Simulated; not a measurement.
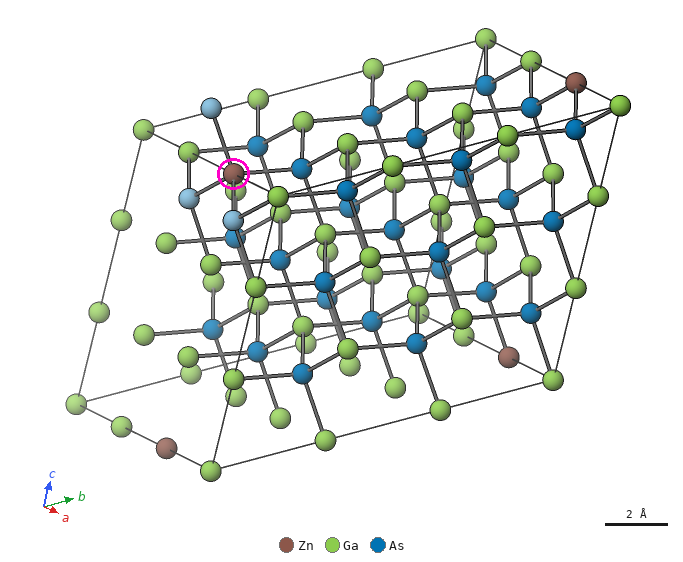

Ball-and-stick drawing of the structure, looking slightly off an axis. Lines trace the edges of the simulation cell. The neighbours of the ringed atom that lie outside the box are added in fainter colours.

The lattice constants are a = 11.887 Å, b = 11.887 Å, c = 11.887 Å, α = 60.00°, β = 60.00°, γ = 60.00°.

Sticks join As–Ga up to 3.06 Å, As–Zn up to 3.02 Å (cut-off distances).

The composition is ZnGa26As27.

Which Bravais lattice does it have?

Answer. Face-centred cubic.

What element is marked by the ring, and how is it coordinated?

Answer. It is the only zinc atom in the cell, bonded to four As in a tetrahedral arrangement at about 2.4 Å.

Which atoms are bonded to Ga?

Answer. Each Ga has four As in a tetrahedral arrangement at about 2.4 Å.

Describe the connectivity.

Answer. The bonds build a three-dimensional framework.

Provenance: a structure listed in the Materials Project, repeated into a supercell with a point defect put in. The atoms were relaxed in a fixed cell with DFT LDA, scalar-relativistic, plane waves, PAW.

Time and hardware: the LDA relaxation behind this (54 atoms in its input) needed 7.6 min (wall time) on 8 threads of Intel Xeon Platinum 8488C (Sapphire Rapids), with a peak memory of 15 GiB. The host was shared, and the program was a development build.
